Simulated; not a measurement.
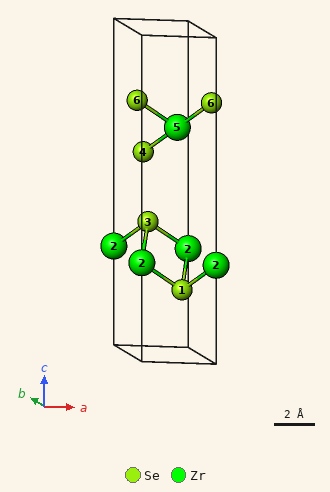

Fig. 1: The starting structure (ball-and-stick view of the cell of the calculation, with the vacuum cut short, seen slightly off an axis; atoms are numbered from 1 in the order of the input). An atom can appear more than once, as a periodic image. Near neighbours in the periodic cell (some may lie outside the picture): Se has 3 Zr at 2.69 Å; Zr has 6 Se at 2.69 Å.

Geometry relaxation, with input and output: ZrSe₂ (part 1 of 2)

ZrSe₂ (slab, 6 atoms in the cell), computed with DFT PBE+D3(BJ), scalar-relativistic, plane waves, PAW, PAW set soft_1, no spin polarisation.

The structure derives from an entry of the Crystallography Open Database. The input holds or restrains some coordinates. Forces given for the steps count only the free coordinates. Figures and captions count atoms from 1; the log counts them from 0 in places.

**Input file**
```yaml
crystal:
  lattice:
    - [3.7546299766, 0.0, 0.0]
    - [-1.8773149883, 3.2516049415, 0.0]
    - [0.0, 0.0, 23.8752162752]
  atoms:
    - { symbol: Se, position: [0.6666666667, 0.3333333333, 0.188479968] }
    - { symbol: Zr, position: [0.0, 0.0, 0.2552826849] }
    - { symbol: Se, position: [0.3333333333, 0.6666666667, 0.321773407] }
    - { symbol: Se, position: [0.3333333333, 0.8333333333, 0.4667388785] }
    - { symbol: Zr, position: [-0.3333333333, 0.5, 0.5332295651] }
    - { symbol: Se, position: [0.0, 1.1666666667, 0.6000330235] }
basis:
  ecutwfc: 420
kpoints:
  mp_grid: { grid: [9, 9, 1] }
hamiltonian:
  xc: pbe
  pseudopotentials: { kind: paw, paw: { folder: soft_1 } }
  dispersion: d3bj
scf:
  occupations: { method: gaussian, width: 0.05 }
output:
  forces: true
  eigenvalues: true
  write_density: true
  write_potential: true
  elf: true
  volumetric_format: npy
relax:
  adjacent_minimum: "off"
  f_tol: 0.003
  max_steps: 20
  constraints: [{ site: 0 }, { sites: [1, 2, 3, 4, 5], fix: xy }]
efield:
  axis: 3
  dipole_correction: true
  ramp_width: 0.04
```

Hardware: 1 thread of Arm Neoverse V1, 24 GiB of memory available, shared host.

Launch command:
```bash
dft run input.yaml --threads 1 --pin off --max-ram 3072MiB --backend cpu --events-out ev --progress --plain --runs-dir out
```

**What the program printed**
```
Engine: dft, aarch64-unknown-linux-gnu
Pseudopotentials: kind: paw
Pseudopotential: Se, paw, valence charge 16, recommended cutoff 420 eV (normal), [file]
Pseudopotential: Zr, paw, valence charge 12, recommended cutoff 420 eV (normal), [file]
Functional definition: PBE
  parameter kappa = 0.804
  parameter beta = 0.06672455060314922
  exchange = pbe_x(kappa = kappa, mu = beta*pi^2/3)
  correlation = pbe_c(beta = beta)
Crystal: 6 atoms, lattice volume = 291.482 Å³
Basis set: ecut = 420 eV, 5719 PW (Γ), exchange–correlation on 54×54×320 points (8 copies of the dense FFT grid, shifted against one another)
Bands: 53, of which v1, the nominal top of the filled ones, is band 44 counted from 1 (43 counted from 0)
Symmetry: 1 space group operations
k-points: 41 of 81 (time reversal used)
Non-local potential: Se, projectors of the file, l = 0: 2, l = 1: 2, l = 2: 3, l = 3: 1
Non-local potential: Zr, projectors of the file, l = 0: 3, l = 1: 2, l = 2: 2, l = 3: 1
PAW form: soft (Blöchl's): semilocal exchange-correlation on the pseudo side does not see the compensation charge
PAW one-centre angular grid: Se, 590 points (default); XC on 64 Gauss nodes
PAW one-centre angular grid: Zr, 590 points (default); XC on 64 Gauss nodes
Initial density: superposition of atomic densities (neutral atoms: chi_scale 0, normalization atom)
Initial wavefunctions: pseudopotential atomic-orbital guess
Functional: x = pbe(κ = 0.804, μ = 0.2195149727645171), c = pbe(β = 0.06672455060314922)
SCF iter   1: F=—  HF=-30254.978890 eV  |F-HF|=—  |Δ(HF+E_count)|=         —  Δρ=2.73e-2  dr2=3.31e0  ethr=3.10e-3  p=0.000 e·Å  D=3.17e-6 V/Å  ΔV_dip=-0.00 eV  dr2_dipole=1.51e-9  V_vac-E_F(+/−)=6.57/6.57 eV  ⟨swp⟩=7.2  Hψ=8130  notcnv=0  defer=1
efield: sawtooth ramp at fractional position 0.8743 (placed from the atoms, in the widest stretch of the axis that holds none; the zero of the levels goes with the place), width 0.0400; the density the first Hamiltonian is built on has a dipole p = 0.000 e·Å; the dipole correction subtracts the counter field D = 3.17e-6 V/Å, which shifts the + side's vacuum level by -0.00 eV against the − side's; the planar-averaged density in the ramp window peaks in size at 9.3e-6 e/Å³
preconditioner: auto → Resta (q_TF=auto, 2.235 Å⁻¹)  ε∞=3.3  [insulator: Δε(μ)=0.874 eV  Ē_g=8.185 eV  σ=0.050 eV  W_gap=1.00  n_scr=70 (ndim 8)  ℏωp=12.3 eV  f_vac=0.462  D(μ)=0.00/eV (n_scr^D=0)  ε∞_Penn≈3.3  vacuum switching on, ρ_ref=4.9e-3 e/Å³]
SCF iter   2: F=—  HF=-30254.170322 eV  |F-HF|=—  |Δ(HF+E_count)|=   8.09e-1  Δρ=1.21e-2  dr2=6.66e-1  ethr=3.10e-3  p=-0.000 e·Å  D=-1.16e-5 V/Å  ΔV_dip=0.00 eV  dr2_dipole=2.02e-9  V_vac-E_F(+/−)=6.23/6.23 eV  ⟨swp⟩=3.0  Hψ=3490  notcnv=0  defer=117
SCF iter   3: F=—  HF=-30254.068520 eV  |F-HF|=—  |Δ(HF+E_count)|=   1.02e-1  Δρ=6.16e-3  dr2=1.27e-1  ethr=7.57e-4  p=-0.000 e·Å  D=-1.73e-6 V/Å  ΔV_dip=0.00 eV  dr2_dipole=3.94e-9  V_vac-E_F(+/−)=5.71/5.71 eV  ⟨swp⟩=2.1  Hψ=2921  notcnv=0  defer=117
SCF iter   4: F=—  HF=-30254.059876 eV  |F-HF|=—  |Δ(HF+E_count)|=   8.64e-3  Δρ=1.71e-3  dr2=1.13e-2  ethr=1.44e-4  p=-0.000 e·Å  D=-1.36e-5 V/Å  ΔV_dip=0.00 eV  dr2_dipole=1.48e-8  V_vac-E_F(+/−)=5.53/5.53 eV  ⟨swp⟩=2.4  Hψ=2996  notcnv=0  defer=117
SCF iter   5: F=—  HF=-30254.063631 eV  |F-HF|=—  |Δ(HF+E_count)|=   3.75e-3  Δρ=7.07e-4  dr2=1.39e-2  ethr=1.28e-5  p=0.000 e·Å  D=3.22e-5 V/Å  ΔV_dip=-0.00 eV  dr2_dipole=1.39e-7  V_vac-E_F(+/−)=5.37/5.37 eV  ⟨swp⟩=2.1  Hψ=2838  notcnv=0  defer=117
SCF iter   6: F=—  HF=-30254.062541 eV  |F-HF|=—  |Δ(HF+E_count)|=   1.09e-3  Δρ=2.79e-4  dr2=4.63e-4  ethr=1.28e-5  p=-0.000 e·Å  D=-8.09e-6 V/Å  ΔV_dip=0.00 eV  dr2_dipole=6.62e-9  V_vac-E_F(+/−)=5.40/5.40 eV  ⟨swp⟩=2.0  Hψ=2419  notcnv=0  defer=117
SCF iter   7: F=—  HF=-30254.062710 eV  |F-HF|=—  |Δ(HF+E_count)|=   1.69e-4  Δρ=9.13e-5  dr2=7.04e-5  ethr=5.26e-7  p=0.000 e·Å  D=1.51e-5 V/Å  ΔV_dip=-0.00 eV  dr2_dipole=2.89e-8  V_vac-E_F(+/−)=5.38/5.38 eV  ⟨swp⟩=2.5  Hψ=2759  notcnv=0  defer=117
SCF iter   8: F=—  HF=-30254.062741 eV  |F-HF|=—  |Δ(HF+E_count)|=   3.11e-5  Δρ=3.98e-5  dr2=1.03e-5  ethr=8.00e-8  p=-0.000 e·Å  D=-1.75e-5 V/Å  ΔV_dip=0.00 eV  dr2_dipole=3.71e-8  V_vac-E_F(+/−)=5.38/5.38 eV  ⟨swp⟩=2.0  Hψ=3471  notcnv=0  defer=117
SCF iter   9: F=—  HF=-30254.062741 eV  |F-HF|=—  |Δ(HF+E_count)|=   4.02e-8  Δρ=8.45e-6  dr2=5.80e-7  ethr=1.18e-8  p=0.000 e·Å  D=4.48e-5 V/Å  ΔV_dip=-0.00 eV  dr2_dipole=2.47e-7  V_vac-E_F(+/−)=5.38/5.38 eV  ⟨swp⟩=2.0  Hψ=2709  notcnv=0  defer=117
SCF iter  10: F=—  HF=-30254.062741 eV  |F-HF|=—  |Δ(HF+E_count)|=   4.35e-7  Δρ=8.41e-6  dr2=1.75e-6  ethr=2.56e-10  p=-0.000 e·Å  D=-9.83e-5 V/Å  ΔV_dip=0.00 eV  dr2_dipole=1.15e-6  V_vac-E_F(+/−)=5.38/5.37 eV  ⟨swp⟩=19.0  Hψ=20948  notcnv=0
SCF iter  11: F=-30254.062741 eV  HF=-30254.062741 eV  |F-HF|=1.29e-8  |Δ(HF+E_count)|=   2.08e-7  Δρ=1.44e-6  dr2=1.26e-8  ethr=2.56e-10  p=-0.000 e·Å  D=-4.99e-6 V/Å  ΔV_dip=0.00 eV  dr2_dipole=2.76e-9  V_vac-E_F(+/−)=5.38/5.38 eV  ⟨swp⟩=9.0  Hψ=15652  notcnv=0
SCF 1 converged in 11 iterations: F = -30254.062741 eV  dr2 = 1.26e-8
  greatest PAW one-centre occupation: 1.000 electrons in one spin orbital (limit 2), on the Se atom at site 2 (counted from 0), in its partial waves of l = 2
relax step   1: F+E_penalty+E_count = -30254.06274095 eV  Δ(F+E_penalty+E_count) = +0.000e0 eV  max|allowed force component| = 3.162e-2 eV/Å  Δτ_max = 0.0000 Å  (11 SCF iters, dr2 threshold 2.25e-7 eV, accepted)
Initial density: handed on by an earlier stage of this run
Initial wavefunctions: those handed on with the density
iter 1 solved again at ethr=4.71e-5 eV; its pass at ethr=3.10e-3 eV (dr2=4.14e-2 eV) is discarded
SCF iter   1: F=—  HF=-30254.064768 eV  |F-HF|=—  |Δ(HF+E_count)|=         —  Δρ=3.89e-3  dr2=4.14e-2  ethr=4.71e-5  p=-0.000 e·Å  D=-6.85e-6 V/Å  ΔV_dip=0.00 eV  dr2_dipole=2.94e-3  V_vac-E_F(+/−)=5.37/5.37 eV  ⟨swp⟩=1.9  Hψ=6819  notcnv=0  defer=117
efield: sawtooth ramp at fractional position 0.8743 (handed on by an earlier solve), width 0.0400; the density the first Hamiltonian is built on has a dipole p = -0.000 e·Å; the dipole correction subtracts the counter field D = -6.85e-6 V/Å, which shifts the + side's vacuum level by +0.00 eV against the − side's; the planar-averaged density in the ramp window peaks in size at 7.7e-6 e/Å³
preconditioner: auto → Resta (q_TF=auto, 2.235 Å⁻¹)  ε∞=3.6  [insulator: Δε(μ)=0.270 eV  Ē_g=7.654 eV  σ=0.050 eV  W_gap=1.00  n_scr=70 (ndim 8)  ℏωp=12.3 eV  f_vac=0.483  D(μ)=0.00/eV (n_scr^D=0)  ε∞_Penn≈3.6  vacuum switching on, ρ_ref=4.2e-3 e/Å³]
SCF iter   2: F=—  HF=-30254.062801 eV  |F-HF|=—  |Δ(HF+E_count)|=   1.97e-3  Δρ=1.96e-3  dr2=1.47e-2  ethr=4.71e-5  p=0.013 e·Å  D=8.23e-3 V/Å  ΔV_dip=-0.20 eV  dr2_dipole=3.42e-3  V_vac-E_F(+/−)=5.23/5.42 eV  ⟨swp⟩=2.0  Hψ=2685  notcnv=0  defer=117
SCF iter   3: F=—  HF=-30254.062503 eV  |F-HF|=—  |Δ(HF+E_count)|=   2.99e-4  Δρ=1.29e-3  dr2=8.50e-3  ethr=1.67e-5  p=-0.003 e·Å  D=-1.76e-3 V/Å  ΔV_dip=0.04 eV  dr2_dipole=2.06e-3  V_vac-E_F(+/−)=5.40/5.36 eV  ⟨swp⟩=2.0  Hψ=3005  notcnv=0  defer=117
SCF iter   4: F=—  HF=-30254.062066 eV  |F-HF|=—  |Δ(HF+E_count)|=   4.37e-4  Δρ=2.46e-4  dr2=3.65e-4  ethr=9.66e-6  p=0.003 e·Å  D=1.76e-3 V/Å  ΔV_dip=-0.04 eV  dr2_dipole=1.03e-4  V_vac-E_F(+/−)=5.36/5.40 eV  ⟨swp⟩=2.0  Hψ=2449  notcnv=0  defer=117
SCF iter   5: F=—  HF=-30254.062055 eV  |F-HF|=—  |Δ(HF+E_count)|=   1.13e-5  Δρ=1.44e-4  dr2=7.40e-5  ethr=4.14e-7  p=0.001 e·Å  D=5.12e-4 V/Å  ΔV_dip=-0.01 eV  dr2_dipole=7.85e-6  V_vac-E_F(+/−)=5.37/5.38 eV  ⟨swp⟩=2.0  Hψ=2564  notcnv=0  defer=117
SCF iter   6: F=—  HF=-30254.062058 eV  |F-HF|=—  |Δ(HF+E_count)|=   2.74e-6  Δρ=5.48e-5  dr2=1.60e-5  ethr=8.41e-8  p=0.001 e·Å  D=5.90e-4 V/Å  ΔV_dip=-0.01 eV  dr2_dipole=2.06e-7  V_vac-E_F(+/−)=5.37/5.39 eV  ⟨swp⟩=2.2  Hψ=2685  notcnv=0  defer=117
SCF iter   7: F=—  HF=-30254.062096 eV  |F-HF|=—  |Δ(HF+E_count)|=   3.80e-5  Δρ=1.39e-5  dr2=8.33e-7  ethr=1.82e-8  p=0.001 e·Å  D=4.72e-4 V/Å  ΔV_dip=-0.01 eV  dr2_dipole=1.45e-8  V_vac-E_F(+/−)=5.38/5.39 eV  ⟨swp⟩=2.0  Hψ=2681  notcnv=0  defer=117
SCF iter   8: F=—  HF=-30254.062096 eV  |F-HF|=—  |Δ(HF+E_count)|=   3.78e-7  Δρ=5.76e-6  dr2=2.03e-7  ethr=9.47e-10  p=0.001 e·Å  D=4.06e-4 V/Å  ΔV_dip=-0.01 eV  dr2_dipole=2.44e-10  V_vac-E_F(+/−)=5.38/5.39 eV  ⟨swp⟩=2.0  Hψ=3697  notcnv=0  defer=117
SCF iter   9: F=-30254.062096 eV  HF=-30254.062096 eV  |F-HF|=1.48e-8  |Δ(HF+E_count)|=   1.10e-7  Δρ=1.78e-6  dr2=2.20e-8  ethr=7.10e-11  p=0.001 e·Å  D=3.75e-4 V/Å  ΔV_dip=-0.01 eV  dr2_dipole=7.38e-10  V_vac-E_F(+/−)=5.38/5.39 eV  ⟨swp⟩=17.2  Hψ=16528  notcnv=0
SCF 2 converged in 9 iterations: F = -30254.062096 eV  dr2 = 2.20e-8
  greatest PAW one-centre occupation: 1.000 electrons in one spin orbital (limit 2), on the Se atom at site 3 (counted from 0), in its partial waves of l = 2
relax step   2: F+E_penalty+E_count = -30254.06209623 eV  Δ(F+E_penalty+E_count) = +6.447e-4 eV  max|allowed force component| = 1.240e-1 eV/Å  Δτ_max = 0.1088 Å  (9 SCF iters, dr2 threshold 6.25e-8 eV, rejected (line search))
SCF iter   1: F=—  HF=-30254.064500 eV  |F-HF|=—  |Δ(HF+E_count)|=         —  Δρ=1.99e-3  dr2=1.08e-2  ethr=1.24e-4  p=0.001 e·Å  D=3.77e-4 V/Å  ΔV_dip=-0.01 eV  dr2_dipole=7.04e-4  V_vac-E_F(+/−)=5.38/5.39 eV  ⟨swp⟩=3.9  Hψ=4153  notcnv=0  defer=117
efield: sawtooth ramp at fractional position 0.8743 (handed on by an earlier solve), width 0.0400; the density the first Hamiltonian is built on has a dipole p = 0.001 e·Å; the dipole correction subtracts the counter field D = 3.77e-4 V/Å, which shifts the + side's vacuum level by -0.01 eV against the − side's; the planar-averaged density in the ramp window peaks in size at 9.3e-6 e/Å³
preconditioner: auto → Resta (q_TF=auto, 2.235 Å⁻¹)  ε∞=3.6  [insulator: Δε(μ)=0.284 eV  Ē_g=7.662 eV  σ=0.050 eV  W_gap=1.00  n_scr=70 (ndim 8)  ℏωp=12.3 eV  f_vac=0.484  D(μ)=0.00/eV (n_scr^D=0)  ε∞_Penn≈3.6  vacuum switching on, ρ_ref=4.3e-3 e/Å³]
SCF iter   2: F=—  HF=-30254.063932 eV  |F-HF|=—  |Δ(HF+E_count)|=   5.68e-4  Δρ=1.01e-3  dr2=3.59e-3  ethr=1.23e-5  p=-0.006 e·Å  D=-3.72e-3 V/Å  ΔV_dip=0.09 eV  dr2_dipole=6.68e-4  V_vac-E_F(+/−)=5.45/5.36 eV  ⟨swp⟩=2.0  Hψ=2737  notcnv=0  defer=117
SCF iter   3: F=—  HF=-30254.063853 eV  |F-HF|=—  |Δ(HF+E_count)|=   7.99e-5  Δρ=6.43e-4  dr2=2.09e-3  ethr=4.08e-6  p=0.001 e·Å  D=9.25e-4 V/Å  ΔV_dip=-0.02 eV  dr2_dipole=4.15e-4  V_vac-E_F(+/−)=5.37/5.39 eV  ⟨swp⟩=2.0  Hψ=2912  notcnv=0  defer=117
SCF iter   4: F=—  HF=-30254.063752 eV  |F-HF|=—  |Δ(HF+E_count)|=   1.00e-4  Δρ=1.22e-4  dr2=8.15e-5  ethr=2.38e-6  p=-0.001 e·Å  D=-6.91e-4 V/Å  ΔV_dip=0.02 eV  dr2_dipole=3.05e-5  V_vac-E_F(+/−)=5.39/5.37 eV  ⟨swp⟩=2.0  Hψ=2459  notcnv=0  defer=117
SCF iter   5: F=—  HF=-30254.063786 eV  |F-HF|=—  |Δ(HF+E_count)|=   3.33e-5  Δρ=6.90e-5  dr2=1.81e-5  ethr=9.26e-8  p=-0.000 e·Å  D=-2.53e-5 V/Å  ΔV_dip=0.00 eV  dr2_dipole=1.69e-6  V_vac-E_F(+/−)=5.38/5.38 eV  ⟨swp⟩=2.2  Hψ=2626  notcnv=0  defer=117
SCF iter   6: F=—  HF=-30254.063825 eV  |F-HF|=—  |Δ(HF+E_count)|=   3.98e-5  Δρ=2.94e-5  dr2=5.88e-6  ethr=2.05e-8  p=-0.000 e·Å  D=-8.67e-5 V/Å  ΔV_dip=0.00 eV  dr2_dipole=2.43e-7  V_vac-E_F(+/−)=5.38/5.38 eV  ⟨swp⟩=2.1  Hψ=2705  notcnv=0  defer=117
SCF iter   7: F=—  HF=-30254.063825 eV  |F-HF|=—  |Δ(HF+E_count)|=   2.56e-7  Δρ=8.03e-6  dr2=3.26e-7  ethr=6.69e-9  p=0.000 e·Å  D=9.91e-6 V/Å  ΔV_dip=-0.00 eV  dr2_dipole=2.13e-9  V_vac-E_F(+/−)=5.38/5.38 eV  ⟨swp⟩=2.0  Hψ=2558  notcnv=0  defer=117
SCF iter   8: F=-30254.063825 eV  HF=-30254.063825 eV  |F-HF|=3.76e-8  |Δ(HF+E_count)|=   1.65e-7  Δρ=3.31e-6  dr2=6.01e-8  ethr=7.10e-11  p=0.000 e·Å  D=3.81e-5 V/Å  ΔV_dip=-0.00 eV  dr2_dipole=2.47e-9  V_vac-E_F(+/−)=5.38/5.38 eV  ⟨swp⟩=17.6  Hψ=17070  notcnv=0
SCF 3 converged in 8 iterations: F = -30254.063825 eV  dr2 = 6.01e-8
relax step   3: F+E_penalty+E_count = -30254.06382527 eV  Δ(F+E_penalty+E_count) = -1.084e-3 eV  max|allowed force component| = 6.869e-3 eV/Å  Δτ_max = 0.0519 Å  (8 SCF iters, dr2 threshold 6.25e-8 eV, accepted)
SCF iter   1: F=—  HF=-30254.064007 eV  |F-HF|=—  |Δ(HF+E_count)|=         —  Δρ=9.02e-4  dr2=2.08e-3  ethr=2.42e-5  p=0.000 e·Å  D=3.72e-5 V/Å  ΔV_dip=-0.00 eV  dr2_dipole=1.74e-4  V_vac-E_F(+/−)=5.38/5.38 eV  ⟨swp⟩=2.1  Hψ=3736  notcnv=0  defer=117
efield: sawtooth ramp at fractional position 0.8743 (handed on by an earlier solve), width 0.0400; the density the first Hamiltonian is built on has a dipole p = 0.000 e·Å; the dipole correction subtracts the counter field D = 3.72e-5 V/Å, which shifts the + side's vacuum level by -0.00 eV against the − side's; the planar-averaged density in the ramp window peaks in size at 7.7e-6 e/Å³
preconditioner: auto → Resta (q_TF=auto, 2.235 Å⁻¹)  ε∞=3.6  [insulator: Δε(μ)=0.286 eV  Ē_g=7.663 eV  σ=0.050 eV  W_gap=1.00  n_scr=70 (ndim 8)  ℏωp=12.3 eV  f_vac=0.484  D(μ)=0.00/eV (n_scr^D=0)  ε∞_Penn≈3.6  vacuum switching on, ρ_ref=4.3e-3 e/Å³]
SCF iter   2: F=—  HF=-30254.063914 eV  |F-HF|=—  |Δ(HF+E_count)|=   9.27e-5  Δρ=4.55e-4  dr2=7.08e-4  ethr=2.36e-6  p=0.003 e·Å  D=2.06e-3 V/Å  ΔV_dip=-0.05 eV  dr2_dipole=1.95e-4  V_vac-E_F(+/−)=5.34/5.39 eV  ⟨swp⟩=2.0  Hψ=2745  notcnv=0  defer=117
SCF iter   3: F=—  HF=-30254.063903 eV  |F-HF|=—  |Δ(HF+E_count)|=   1.15e-5  Δρ=2.94e-4  dr2=4.52e-4  ethr=8.05e-7  p=-0.001 e·Å  D=-4.46e-4 V/Å  ΔV_dip=0.01 eV  dr2_dipole=1.23e-4  V_vac-E_F(+/−)=5.38/5.37 eV  ⟨swp⟩=2.0  Hψ=2871  notcnv=0  defer=117
SCF iter   4: F=—  HF=-30254.063875 eV  |F-HF|=—  |Δ(HF+E_count)|=   2.75e-5  Δρ=5.22e-5  dr2=1.24e-5  ethr=5.14e-7  p=0.001 e·Å  D=3.42e-4 V/Å  ΔV_dip=-0.01 eV  dr2_dipole=3.72e-6  V_vac-E_F(+/−)=5.38/5.38 eV  ⟨swp⟩=2.0  Hψ=2455  notcnv=0  defer=117
SCF iter   5: F=—  HF=-30254.063897 eV  |F-HF|=—  |Δ(HF+E_count)|=   2.22e-5  Δρ=2.91e-5  dr2=4.72e-6  ethr=1.41e-8  p=0.000 e·Å  D=7.76e-5 V/Å  ΔV_dip=-0.00 eV  dr2_dipole=3.64e-7  V_vac-E_F(+/−)=5.38/5.38 eV  ⟨swp⟩=2.2  Hψ=2683  notcnv=0  defer=117
SCF iter   6: F=—  HF=-30254.063936 eV  |F-HF|=—  |Δ(HF+E_count)|=   3.89e-5  Δρ=1.35e-5  dr2=9.27e-7  ethr=5.36e-9  p=0.000 e·Å  D=7.62e-5 V/Å  ΔV_dip=-0.00 eV  dr2_dipole=2.50e-8  V_vac-E_F(+/−)=5.38/5.38 eV  ⟨swp⟩=2.0  Hψ=2536  notcnv=0  defer=117
SCF iter   7: F=—  HF=-30254.063936 eV  |F-HF|=—  |Δ(HF+E_count)|=   4.78e-9  Δρ=3.72e-6  dr2=8.64e-8  ethr=1.05e-9  p=0.000 e·Å  D=5.85e-5 V/Å  ΔV_dip=-0.00 eV  dr2_dipole=5.00e-9  V_vac-E_F(+/−)=5.38/5.38 eV  ⟨swp⟩=2.0  Hψ=2648  notcnv=0  defer=117
SCF iter   8: F=—  HF=-30254.063936 eV  |F-HF|=—  |Δ(HF+E_count)|=   3.04e-8  Δρ=1.22e-6  dr2=1.33e-8  ethr=9.82e-11  p=0.000 e·Å  D=4.68e-5 V/Å  ΔV_dip=-0.00 eV  dr2_dipole=1.17e-12  V_vac-E_F(+/−)=5.38/5.38 eV  ⟨swp⟩=2.0  Hψ=3368  notcnv=0  defer=117
SCF iter   9: F=-30254.063936 eV  HF=-30254.063936 eV  |F-HF|=2.10e-9  |Δ(HF+E_count)|=   7.75e-9  Δρ=3.88e-7  dr2=9.13e-10  ethr=1.02e-11  p=0.000 e·Å  D=4.01e-5 V/Å  ΔV_dip=-0.00 eV  dr2_dipole=1.47e-12  V_vac-E_F(+/−)=5.38/5.38 eV  ⟨swp⟩=15.3  Hψ=14426  notcnv=0
SCF 4 converged in 9 iterations: F = -30254.063936 eV  dr2 = 9.13e-10
relax step   4: F+E_penalty+E_count = -30254.06393634 eV  Δ(F+E_penalty+E_count) = -1.111e-4 eV  max|allowed force component| = 5.888e-3 eV/Å  Δτ_max = 0.0241 Å  (9 SCF iters, accepted)
```

Time and hardware: the PBE+D3(BJ) relaxation behind this (6 atoms in its input) took 6.5 min of wall time on one thread of Arm Neoverse V1. The machine was shared, so the time is rough. The program was a development build.
